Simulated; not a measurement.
## Two runs on C

System: C (8 atoms in the cell).
Method of the first run: DFT, PBE, plane waves, PAW, no spin polarisation.

The structure derives from a Materials Project entry. The geometry comes from this level: r2scan-rvv10. Text and figures count atoms from 1; the logs count them from 0 in places.

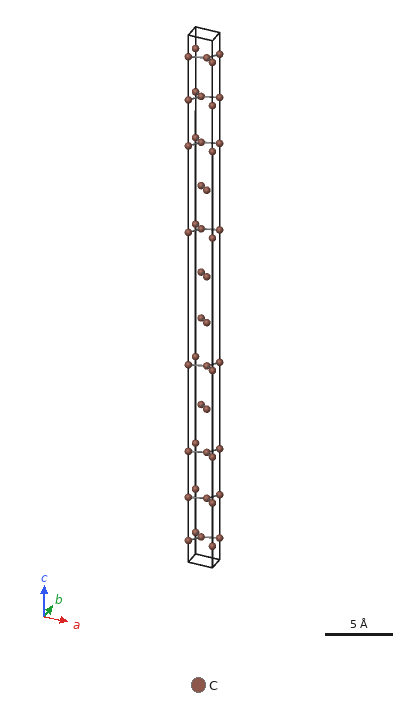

Figure 1. The input geometry (ball-and-stick view of the cell 3 times as large as that of the calculation, set on its symmetry axes, seen slightly off an axis). An atom can appear more than once, as a periodic image.

### The input, the first run
```yaml
crystal:
  lattice:
    - [1.2275202544, 0.7087091493, 13.6213477785]
    - [-1.2275202544, 0.7087091493, 13.6213477785]
    - [0.0, -1.4174182986, 13.6213477785]
  atoms:
    - { symbol: C, position: [0.0410203355, 0.0410203355, 0.0410203355] }
    - { symbol: C, position: [0.8768761369, 0.8768761369, 0.8768761369] }
    - { symbol: C, position: [0.7897911207, 0.7897911207, 0.7897911207] }
    - { symbol: C, position: [0.1231238631, 0.1231238631, 0.1231238631] }
    - { symbol: C, position: [0.9589796645, 0.9589796645, 0.9589796645] }
    - { symbol: C, position: [0.3743533876, 0.3743533876, 0.3743533876] }
    - { symbol: C, position: [0.2102088793, 0.2102088793, 0.2102088793] }
    - { symbol: C, position: [0.6256466124, 0.6256466124, 0.6256466124] }
kpoints:
  mp_grid: { grid: [12, 12, 12] }
  band_path:
    path:
      - [0.0, 0.0, 0.0]
      - [0.5, 0.5, 0.5]
      - [0.8315286348, 0.1684713652, 0.5]
      - [0.5, -0.1684713652, 0.1684713652]
      - [0.5, 0.0, 0.0]
      - [0.3342356826, -0.3342356826, 0.0]
      - [0.6657643174, 0.0, 0.3342356826]
      - [0.5, 0.0, 0.5]
      - [0.0, 0.3333333333, -0.3333333333]
    npoints: 1
hamiltonian:
  xc: pbe
scf:
  occupations: { method: fermi_dirac, width: 0.02 }
  n_extra_bands: 6
output:
  forces: true
  stress: true
  eigenvalues: true
```

Command:
```bash
dft run input.yaml --threads 2 --pin off --max-ram 3686MiB --backend cpu --events-out ev --progress --plain --runs-dir out
```

Hardware: 2 threads of Arm Neoverse V1, 24 GiB of memory available, shared host.

### Output, shortened to warnings, some set-up lines, iterations and results (the first run)
```
Basis set: ecut = 420 eV, 1347 PW (Γ), FFT grids on a1−a3, a2−a3, a3, exchange–correlation on 36×36×192 points (8 copies of the dense FFT grid, shifted against one another)
Symmetry: 12 space group operations
k-points: 189 of 1728
Initial density: superposition of atomic densities (neutral atoms: chi_scale 0, normalization atom), corrected by the library's trained network
[...]
SCF iter   1: F=—  HF=-2007.413453 eV  |F-HF|=—  |Δ(HF+E_count)|=         —  Δρ=2.58e-3  dr2=5.47e-3  ethr=1.77e-3  ⟨swp⟩=7.5  Hψ=22386  notcnv=0  defer=1
SCF iter   2: F=—  HF=-2007.414464 eV  |F-HF|=—  |Δ(HF+E_count)|=   1.01e-3  Δρ=1.04e-3  dr2=1.49e-3  ethr=1.71e-5  ⟨swp⟩=2.2  Hψ=9404  notcnv=0  defer=310
SCF iter   3: F=—  HF=-2007.414159 eV  |F-HF|=—  |Δ(HF+E_count)|=   3.04e-4  Δρ=4.80e-4  dr2=5.56e-4  ethr=4.65e-6  ⟨swp⟩=2.1  Hψ=7393  notcnv=0  defer=310
SCF iter   4: F=—  HF=-2007.414030 eV  |F-HF|=—  |Δ(HF+E_count)|=   1.30e-4  Δρ=1.17e-4  dr2=1.40e-5  ethr=1.74e-6  ⟨swp⟩=2.0  Hψ=5309  notcnv=0  defer=310
SCF iter   5: F=—  HF=-2007.414000 eV  |F-HF|=—  |Δ(HF+E_count)|=   2.98e-5  Δρ=3.87e-5  dr2=1.20e-6  ethr=4.36e-8  ⟨swp⟩=2.2  Hψ=6360  notcnv=0  defer=310
SCF iter   6: F=—  HF=-2007.414000 eV  |F-HF|=—  |Δ(HF+E_count)|=   7.56e-7  Δρ=2.09e-5  dr2=2.99e-7  ethr=3.76e-9  ⟨swp⟩=2.0  Hψ=6889  notcnv=0  defer=310
SCF iter   7: F=-2007.414000 eV  HF=-2007.414000 eV  |F-HF|=1.63e-8  |Δ(HF+E_count)|=   3.70e-8  Δρ=5.49e-6  dr2=9.63e-9  ethr=3.13e-10  ⟨swp⟩=9.8  Hψ=19745  notcnv=0
SCF 1 converged in 7 iterations: F = -2007.414000 eV  dr2 = 9.63e-9
NSCF: frozen V_eff on 9 k-points
SCF converged after 7 iterations
Free energy (F): -2007.414000 eV
Harris-Foulkes:  -2007.414000 eV  (|F-HF|=1.63e-8)
Internal energy: -2007.413178 eV  (E = F + TS)
E sigma→0 (E₀):  -2007.413589 eV
Entropy (-TS):   -0.000822 eV (-0.103 meV/atom)
Fermi energy:    6.904615 eV
--- Per-component energies (eV) ---
  E_band       = -72.411072
  E_kinetic    = 730.434548
  E_local      = -1269.363112  (includes V_loc(G=0)·N_el)
  E_nonlocal   = 219.165184
  E_hartree    = 389.385023
  E_xc         = -384.904062
  E_vxc        = -476.629541  (∫ρ·V_xc dr)
  E_paw        = -795.047135  (= ΣΔE_a)
  E_vpaw       = -54.788123  (= ΣTr[D̂ρ^β])
  E_aug_tail   = 0.000061  (compensation charges beyond the density's cutoff)
  E_ewald      = -897.083685
  E_smearing   = -0.000822  (= −TS)
  E_closure    = 0.000000  (closes the sum)
  Σ components = -2007.414000   (vs F -2007.414000, Δ=0.00e0)
--- Forces (eV/Å), atoms counted from 1 ---
  atom   1  C     -0.00000000     0.00000000    -0.00224738
  atom   2  C     -0.00000000     0.00000000    -0.00511703
  atom   3  C     -0.00000000     0.00000000     0.02158866
  atom   4  C      0.00000000    -0.00000000     0.00511703
  atom   5  C      0.00000000    -0.00000000     0.00224738
  atom   6  C      0.00000000     0.00000000     0.00089937
  atom   7  C      0.00000000    -0.00000000    -0.02158866
  atom   8  C     -0.00000000     0.00000000    -0.00089937
  max |Σ_I F_I| component: 3.90e-18 eV/Å
--- Stress (GPa, compression-positive) ---
        5.456551      -0.000000      -0.000000
       -0.000000       5.456551      -0.000000
       -0.000000      -0.000000       3.256496
  P = ⅓ Tr σ = 4.7232 GPa (47.232 kbar)
```

The input of the second run differs as follows (lines with − go, lines with + come):
```diff
-  mp_grid: { grid: [12, 12, 12] }
+  mp_grid: { grid: [4, 4, 4] }
+basis:
+  ecutwfc: 260
```

Predict how the results change.

The free energy of the second run is 378.3 meV per atom higher, the joint effect of these numerical settings. A gap of 3.30 eV opens on the mesh, where the first run has none. Between meshes this is a matter of sampling: the true gap is no larger than the smaller value. The pressure goes from 4.72 to 10.24 GPa. The number of SCF iterations is the same. The irreducible k-points go from 189 to 13. The plane waves at Γ go from 1347 to 707.

### Output, shortened to warnings, some set-up lines, iterations and results (the second run)
```
Warning: basis.ecutwfc = 260 eV is below the records' recommended 420 eV, and the density's cutoff is lower with it unless basis.ecutrho_ratio is high enough to keep the records' density cutoff: compare with a run at a higher cutoff
Basis set: ecut = 260 eV, 707 PW (Γ), FFT grids on a1−a3, a2−a3, a3, exchange–correlation on 30×30×150 points (8 copies of the dense FFT grid, shifted against one another)
Symmetry: 12 space group operations
k-points: 13 of 64
Initial density: superposition of atomic densities (neutral atoms: chi_scale 0, normalization atom), corrected by the library's trained network
[...]
SCF iter   1: F=—  HF=-2004.364038 eV  |F-HF|=—  |Δ(HF+E_count)|=         —  Δρ=1.98e-2  dr2=6.07e-2  ethr=1.77e-3  ⟨swp⟩=8.0  Hψ=1506  notcnv=0  defer=1
SCF iter   2: F=—  HF=-2004.379237 eV  |F-HF|=—  |Δ(HF+E_count)|=   1.52e-2  Δρ=9.43e-3  dr2=1.23e-2  ethr=1.90e-4  ⟨swp⟩=2.7  Hψ=581  notcnv=0  defer=22
SCF iter   3: F=—  HF=-2004.387832 eV  |F-HF|=—  |Δ(HF+E_count)|=   8.59e-3  Δρ=1.26e-3  dr2=2.76e-3  ethr=3.84e-5  ⟨swp⟩=3.5  Hψ=606  notcnv=0  defer=22
SCF iter   4: F=—  HF=-2004.387260 eV  |F-HF|=—  |Δ(HF+E_count)|=   5.72e-4  Δρ=4.73e-4  dr2=2.39e-4  ethr=8.62e-6  ⟨swp⟩=2.5  Hψ=485  notcnv=0  defer=22
SCF iter   5: F=—  HF=-2004.387238 eV  |F-HF|=—  |Δ(HF+E_count)|=   2.18e-5  Δρ=1.45e-4  dr2=9.36e-6  ethr=7.47e-7  ⟨swp⟩=2.4  Hψ=404  notcnv=0  defer=22
SCF iter   6: F=—  HF=-2004.387412 eV  |F-HF|=—  |Δ(HF+E_count)|=   1.74e-4  Δρ=4.85e-5  dr2=8.44e-7  ethr=2.92e-8  ⟨swp⟩=3.0  Hψ=512  notcnv=0  defer=21
SCF iter   7: F=-2004.387413 eV  HF=-2004.387413 eV  |F-HF|=1.51e-8  |Δ(HF+E_count)|=   7.16e-7  Δρ=1.07e-5  dr2=7.43e-8  ethr=3.13e-10  ⟨swp⟩=10.8  Hψ=1443  notcnv=0
SCF 1 converged in 7 iterations: F = -2004.387413 eV  dr2 = 7.43e-8
NSCF: frozen V_eff on 9 k-points
SCF converged after 7 iterations
Free energy (F): -2004.387413 eV
Harris-Foulkes:  -2004.387413 eV  (|F-HF|=1.51e-8)
Internal energy: -2004.387413 eV  (E = F + TS)
E sigma→0 (E₀):  -2004.387413 eV
Fermi energy:    6.633410 eV
--- Per-component energies (eV) ---
  E_band       = -72.030845
  E_kinetic    = 735.899668
  E_local      = -1257.828508  (includes V_loc(G=0)·N_el)
  E_nonlocal   = 206.130930
  E_hartree    = 386.996876
  E_xc         = -387.737903
  E_vxc        = -480.344957  (∫ρ·V_xc dr)
  E_paw        = -790.764921  (= ΣΔE_a)
  E_vpaw       = -49.883085  (= ΣTr[D̂ρ^β])
  E_aug_tail   = 0.000131  (compensation charges beyond the density's cutoff)
  E_ewald      = -897.083685
  E_smearing   = -0.000000  (= −TS)
  E_closure    = -0.000000  (closes the sum)
  Σ components = -2004.387413   (vs F -2004.387413, Δ=0.00e0)
--- Forces (eV/Å), atoms counted from 1 ---
  atom   1  C     -0.00000000     0.00000000     0.00723379
  atom   2  C     -0.00000000     0.00000000    -0.00547793
  atom   3  C     -0.00000000     0.00000000     0.00154600
  atom   4  C      0.00000000     0.00000000     0.00547793
  atom   5  C      0.00000000    -0.00000000    -0.00723379
  atom   6  C      0.00000000    -0.00000000    -0.00743116
  atom   7  C      0.00000000    -0.00000000    -0.00154600
  atom   8  C     -0.00000000     0.00000000     0.00743116
  max |Σ_I F_I| component: 1.73e-18 eV/Å
--- Stress (GPa, compression-positive) ---
       13.993162      -0.000000      -0.000000
       -0.000000      13.993162      -0.000000
       -0.000000      -0.000000       2.748556
  P = ⅓ Tr σ = 10.2450 GPa (102.450 kbar)
```

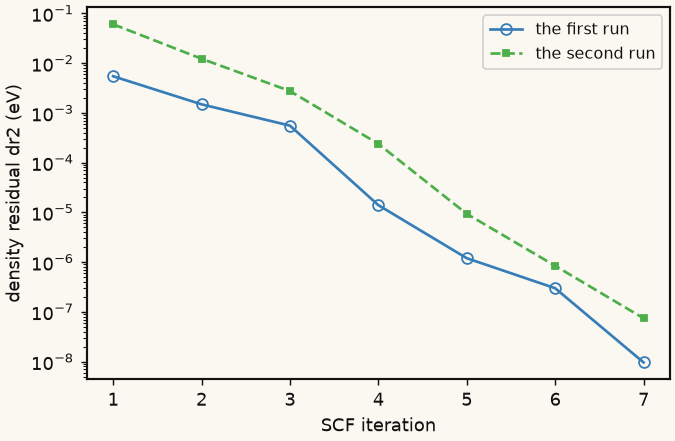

Figure 2. Convergence of the two runs: density residual dr2 against the SCF iteration. The first run takes 7 iterations in all, and the second run takes 7.

### The two runs side by side

```tsv
quantity	the first run	the second run
outcome	converged	converged
free energy per atom (eV)	−250.9268	−250.5484
gap on the mesh (eV)	0.00	3.30
pressure (GPa)	4.72	10.24
largest force (eV/Å)	0.022	0.007
SCF iterations	7	7
irreducible k-points	189	13
plane waves at Γ	1347	707
wall time (shared host)	11 s	0.76 s
```

For the second run: Warnings: the cutoff is below the recommended one. The mesh needn't hold the band edges, so the true gap of this method can differ. The k-point mesh may be coarse for a cell of this size, so the results may not be converged.
